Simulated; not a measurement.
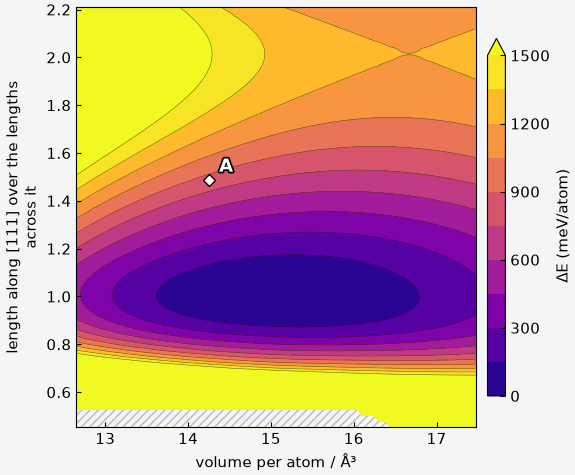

Mo (Im-3m, No. 229; 1 atom in the cell). The energy is mapped over volume and the cell's shape. The first coordinate is: volume per atom; the second: length along [111] over the lengths across it, relative to the cubic cell. Nothing is relaxed (symmetry fixes all fractional coordinates). The grid has 7 × 9 points. At 5 points there is no value (left out of the scan, as a rule where atoms come close). Points are written as (first, second). All energies are given in meV/atom relative to the lowest grid point. Theory: DFT LDA, scalar-relativistic, plane waves, PAW. Settings: cutoff 420 eV, k-mesh 22×22×22, gaussian smearing 0.15 eV, no spin polarisation.

The picture shows filled contours, one colour for all values above the top of the scale, hatched blanks where no value was computed, the point A. Between grid points the surface is interpolated.

Which way does the force act at A, and how strong is it?

A, at (14.26 Å³, 1.487), is not a stationary point. The computed force is 220 meV/atom for each Å³ towards larger values of volume per atom and 2100 meV/atom for each unit towards smaller values of the second coordinate.

PAW datasets: the set soft_1.

Cost: the run behind this took 20 min of wall time on one thread of Arm Neoverse N1. Command: `dft run input.yaml --threads 1 --pin off --max-ram 2048MiB --backend cpu --events-out ev --progress --plain --runs-dir out`. The host was shared, so the time is rough. The program was a development build.
